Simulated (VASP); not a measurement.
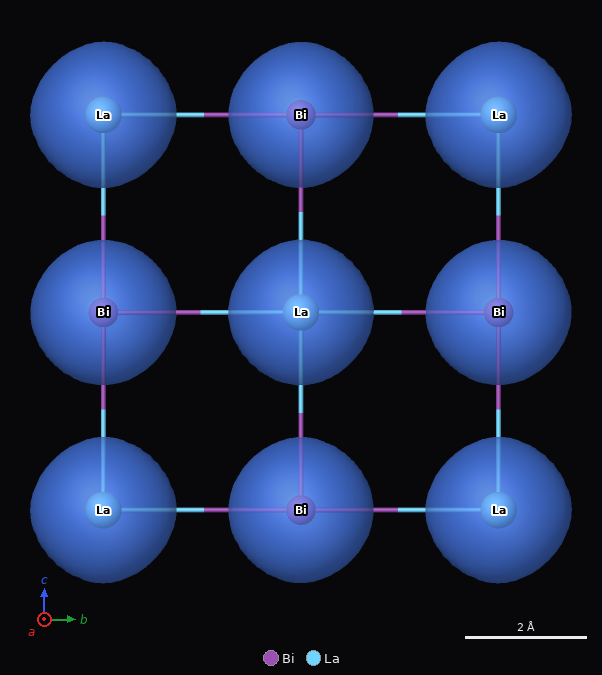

*LaBi. Isosurface of the valence electron density at 0.4 e/Å³ (blue), seen along the a axis. Sticks mark near contacts.*

Space group Fm-3m; computed pressure about 4 GPa in this cell.

These are results of Kohn-Sham DFT of a periodic cell, RPBE, VASP PAW PBE potentials, materialsproject (VASP), not measurements.

Core electrons are frozen (PAW), and the valence fields are smoothed inside the atomic spheres.

> How is the density connected at this value?

At this value the density breaks into separate islands; it holds about 70 % of the electrons treated as valence. It bridges none of the near contacts. It is pinched off along the shortest La–Bi (3.28 Å) contacts. On the grid the lowest density along these lines, outside the cores, is 0.2 e/Å³ (La–Bi, 3.28 Å).

The RPBE single point behind this (2 atoms in its input) took 26 s on one MPI rank of Intel Xeon Platinum 8488C (Sapphire Rapids). Command: `mpirun -np 1 vasp_std > vasp.out`. The host was shared, so the time is rough.
